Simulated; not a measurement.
The structure in question:

```
Y B
1.0
     7.10412    0.00000    0.00000
     0.00000    7.10412    0.00000
     0.00000    0.00000    4.01896
Y B
4 16
Direct
  0.68230 0.18230 0.00000
  0.81770 0.68230 0.00000
  0.18230 0.31770 0.00000
  0.31770 0.81770 0.00000
  0.46170 0.32422 0.50000
  0.53830 0.67578 0.50000
  0.32422 0.53830 0.50000
  0.67578 0.46170 0.50000
  0.00000 0.00000 0.20303
  0.50000 0.50000 0.79697
  0.00000 0.00000 0.79697
  0.50000 0.50000 0.20303
  0.08717 0.58717 0.50000
  0.41283 0.08717 0.50000
  0.58717 0.91283 0.50000
  0.91283 0.41283 0.50000
  0.17578 0.03830 0.50000
  0.96170 0.17578 0.50000
  0.03830 0.82422 0.50000
  0.82422 0.96170 0.50000
```

> Give a crystallographic description of this input.

The solid is YB4. It is primitive tetragonal, space group P4/mbm (No. 127). Content of the cell: 4 Y, 16 B (Z = 4). The Y atoms are each bonded to 18 B at 2.73 to 3.07 Å. B takes three kinds of site: 8j with five B and four Y (1.72 to 1.81 Å to B, 2.74 to 2.82 Å to Y); 4e with five B and four Y (1.63 to 1.75 Å to B, 2.73 Å to Y); 4h with six Y and three B (2.86 to 3.07 Å to Y, 1.72 to 1.75 Å to B). The bonds build a three-dimensional framework.

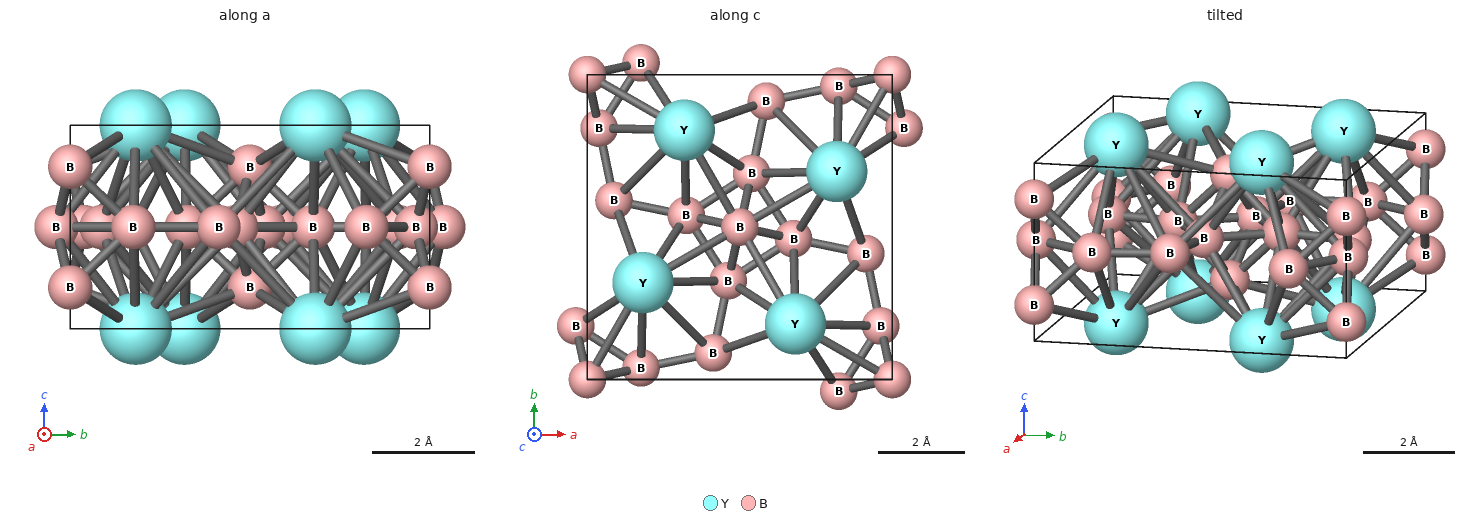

An orthographic ball-and-stick view of the structure, along the a axis, along the c axis and slightly off an axis. The wireframe shows the conventional unit cell. Colours: yttrium teal, boron pink.

Its origin is a structure listed in the Materials Project. Earlier steps of the study may have refined or changed the cell and positions. It went into a calculation with the program.

Run time: the run behind this (20 atoms in its input) took 88 s of wall time on one thread of Arm Neoverse V1. Command: `dft run input.yaml --threads 1 --pin off --max-ram 2560MiB --backend cpu --events-out ev --progress --plain --runs-dir out`. The host was shared, and the program was a development build.
